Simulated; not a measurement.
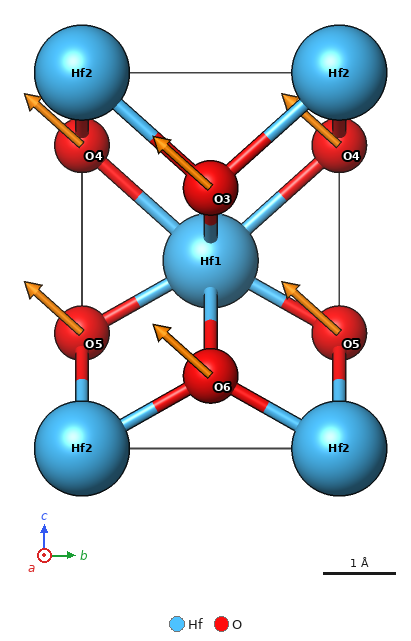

Crystalline HfO2 (P4_2/nmc): the whole O sublattice is shifted rigidly, towards the nearest copy of atom 2 (Hf) at 2.420 Å, all else fixed. The picture shows the reference cell. The orange arrows give the direction of positive displacement. A ball-and-stick model of the cell of the calculation, repeated 2 × 1 × 1 with one cell outlined, seen along the a axis.

Theory: DFT PBE, scalar-relativistic, plane waves, PAW. Set-up: plane-wave cutoff 420 eV; k-point mesh 6 × 6 × 4; occupations gaussian; smearing width 0.05 eV; no spin polarisation. Energies (free energies at the smearing named) are counted from the relaxed crystal.

The input:
```yaml
crystal:
  lattice:
    - [3.604304784, 0.0, 0.0]
    - [0.0, 3.604304784, 0.0]
    - [0.0, 0.0, 5.2639672632]
  atoms:
    - { symbol: Hf, position: [0.5, 0.5, 0.5] }
    - { symbol: Hf, position: [0.0, 0.0, 0.0] }
    - { symbol: O, position: [0.0, 0.5, 0.6932520948] }
    - { symbol: O, position: [0.5, 0.0, 0.8067479052] }
    - { symbol: O, position: [0.5, 0.0, 0.3067479052] }
    - { symbol: O, position: [0.0, 0.5, 0.1932520948] }
basis:
  ecutwfc: 420
kpoints:
  mp_grid: { grid: [6, 6, 4] }
hamiltonian:
  xc: pbe
scf:
  occupations: { method: gaussian, width: 0.05 }
output:
  forces: true
  stress: true
  eigenvalues: true
```

Command:
```bash
dft run input.yaml --threads 1 --pin off --max-ram 2560MiB --backend cpu --events-out ev --progress --plain --runs-dir out
```

Give the energy at each point (the displacement: −0.1000, −0.0750, −0.0500, −0.0250, 0.0000, 0.0125, 0.0250, 0.0375, 0.0500, 0.0625, 0.0750, 0.0875, 0.1000 Å).

```tsv
displacement (Å)	ΔE (meV/cell)
−0.1000	92.6
−0.0750	51.7
−0.0500	22.9
−0.0250	5.7
0.0000	0.0
0.0125	1.4
0.0250	5.7
0.0375	12.8
0.0500	22.9
0.0625	35.8
0.0750	51.7
0.0875	70.6
0.1000	92.6
```

Points that are alike by symmetry were computed once.

Of the computed points the lowest is at the displacement 0.00 Å, 0.0 meV/cell. The curvature at zero is about 18 eV/Å² per cell. The well is symmetric. At the highest point the shortest interatomic distance is 1.97 Å, against 2.07 Å in the reference. The distortion takes the space group from P4_2/nmc to Pm.

Timing: 8 of the runs behind this (PBE single point; inputs of 6 atoms) took 4.3 to 13 s of wall time each (median 13 s), on one thread of Arm Neoverse V2. The hosts were shared, and the program was a development build.
